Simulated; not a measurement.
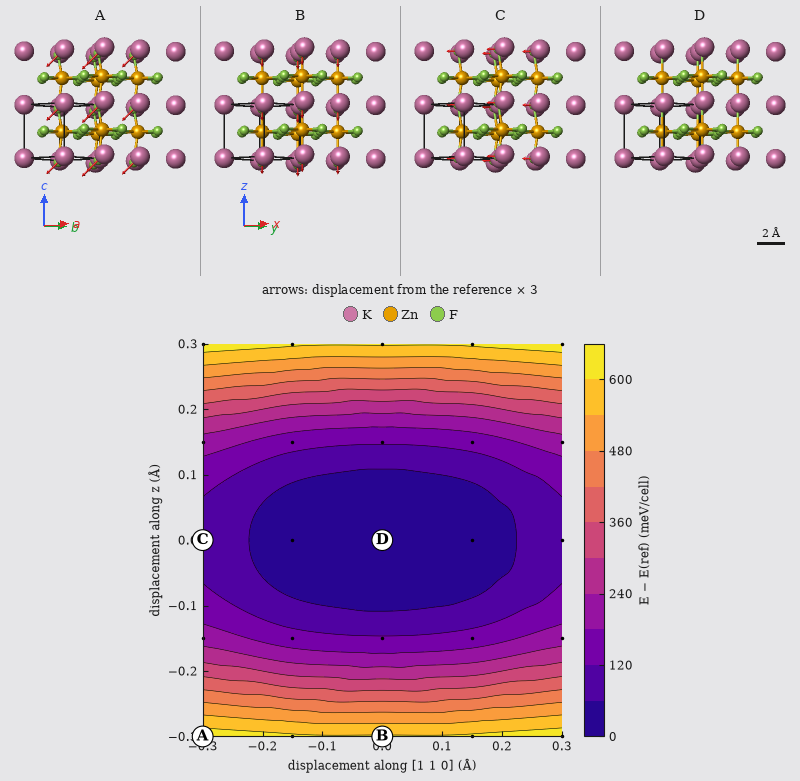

Crystalline KZnF3 (Pm-3m): an F atom (one in each cell of 5 atoms) is moved over the plane of the Cartesian directions [1 1 0] and z, all else fixed. The map is interpolated between the computed points (dots). The lettered frames are marked on it. A ball-and-stick model of the cell of the calculation, repeated 2 × 2 × 2 with one cell outlined, seen nearly along the normal of the scanned plane. Red arrows: displacements from the reference.

Level of theory: DFT r2SCAN, scalar-relativistic, plane waves, PAW. Set-up: plane-wave cutoff 500 eV; k-point mesh 6 × 6 × 6; occupations gaussian; smearing width 0.05 eV; no spin polarisation. Energies (free energies at the smearing named) are counted from the cell as listed in its source, which wasn't relaxed.

> What does the map show?

In pairs of (displacement along [1 1 0] (Å); displacement along z (Å)): the lowest computed point lies at (0.00, 0.00) (0 meV/cell), the highest at (−0.30, −0.30), (0.30, 0.30), (0.30, −0.30), (−0.30, 0.30) (638 meV/cell).  Over the ranges scanned the energy rises more along the second axis, the displacement along z. The frames lie at A (−0.30, −0.30): 638 meV/cell, B (0.00, −0.30): 608 meV/cell, C (−0.30, 0.00): 104 meV/cell, D (0.00, 0.00): 0 meV/cell.

The computed points:

Rows: displacement along [1 1 0] (Å); columns: displacement along z (Å); values in meV/cell.

```
       −0.30  −0.15  0.00  0.15  0.30
−0.30    638    216   104   216   638
−0.15    612    147    24   147   612
 0.00    608    127     0   127   608
 0.15    612    147    24   147   612
 0.30    638    216   104   216   638
```

Cost: 9 of the runs behind this (r2SCAN single point; inputs of 5 atoms) needed 6.1 to 38 s of wall time each (median 28 s), on one thread of Arm Neoverse V1. Launch command: `dft run input.yaml --threads 1 --pin off --max-ram 2560MiB --backend cpu --events-out ev --progress --plain --runs-dir out`. The hosts were shared with other jobs. The program was a development build.
